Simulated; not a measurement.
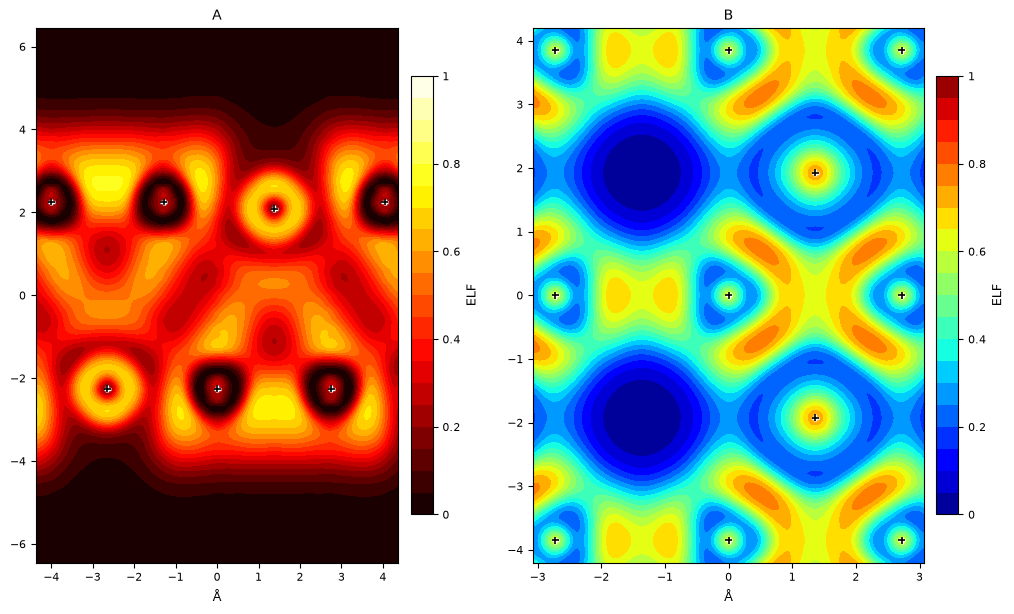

The electron localisation function of 2 systems, each on a plane through atoms (crosses mark nuclei in the plane).

These are results of an electronic-structure code, DFT PBE, scalar-relativistic, plane waves, PAW, not measurements.

System 1: Al2Ru (slab), the (110) plane of the calculation cell, a cut from vacuum to vacuum. Relaxed with some atoms held in place (force components of up to 0.8 eV/Å remain on those); computed without spin polarisation.

```
CELL_PARAMETERS angstrom
4.67158 0.00000 0.00000
-2.26877 4.08367 0.00000
0.00000 0.00000 21.41770
ATOMIC_POSITIONS crystal
Al 0.32901 0.67099 0.39687
Al 0.67099 0.32901 0.39687
Ru 0.00000 0.00000 0.39687
Al 0.67377 0.83177 0.50045
Al 0.32623 0.16823 0.50045
Ru 0.00000 0.50000 0.49975
Al 0.83771 0.17465 0.60701
Al 0.16229 0.82535 0.60701
Ru 0.50000 0.50000 0.59955
```

System 2: Si2Ni, the (101) plane of the conventional cell. Space group Fm-3m; computed without spin polarisation.

```
Si Ni
1.0
     5.44683    0.00000    0.00000
     0.00000    5.44683    0.00000
     0.00000    0.00000    5.44683
Si Ni
8 4
Cartesian
  1.3617 1.3617 1.3617
  4.0851 4.0851 1.3617
  4.0851 1.3617 4.0851
  1.3617 4.0851 4.0851
  4.0851 1.3617 1.3617
  1.3617 4.0851 1.3617
  1.3617 1.3617 4.0851
  4.0851 4.0851 4.0851
  0.0000 0.0000 0.0000
  2.7234 2.7234 0.0000
  2.7234 0.0000 2.7234
  0.0000 2.7234 2.7234
```

Q: Match each panel to its system.

A: Panel A is system 1, Al2Ru: the plane holds Al and Ru. Panel B is system 2, Si2Ni: the plane holds Si and Ni. Si–Ni (2.36 Å): the ELF peaks at about 0.80 in the valence shell of Si, 0.9 Å from its nucleus, and is about 0.55 at the midpoint.

Wall-clock times: PBE single point (3 atoms), 4.7 s on one thread of Intel Xeon Platinum 8488C (Sapphire Rapids); PBE relaxation (9 atoms), 4.8 min on 2 threads of Intel Xeon at 2.5 GHz (Skylake/Cascade Lake). Launch command of the longer: `dft run input.yaml --threads 2 --pin off --max-ram 5120MiB --backend cpu --events-out ev --progress --plain --runs-dir out`. This isn't a like-for-like benchmark. The hosts were shared, and the program was a development build.
